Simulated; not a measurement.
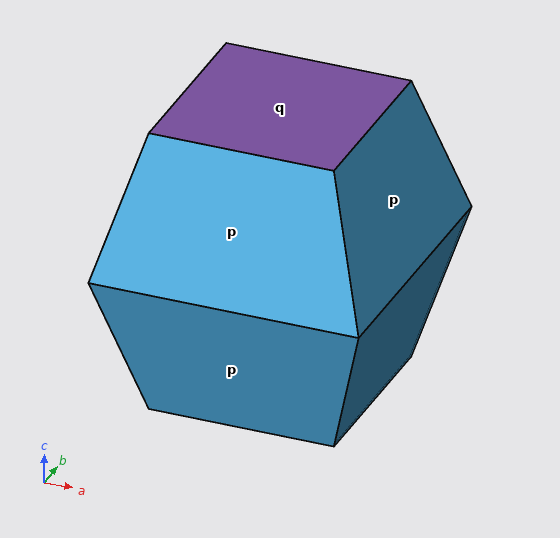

The shape was computed with the Donnay–Harker form of the Bravais–Friedel law: planes with larger spacing d grow more slowly and so show as larger faces; centring, glide planes and screw axes halve or divide d. Faces of one form share a colour. Cell of TaP: space group I4_1/amd (No. 141), a = 3.330 Å, b = 3.330 Å, c = 11.390 Å, α = 90.00°, β = 90.00°, γ = 90.00°. Source: a calculation's input that goes back to an entry of the Crystallography Open Database (an earlier step may have relaxed or displaced it). Forms under 0.4 % of the area are left out.

Question: Index the forms that can be seen.

Answer: blue (p): {101} (d = 3.20 Å, 80 % of the area); purple (q): {004} (d = 2.85 Å, 20 % of the area).

Run time: the calculation behind this (4 atoms in its input) lasted 3 s of wall time on one thread (processor not recorded). The program was a development build.
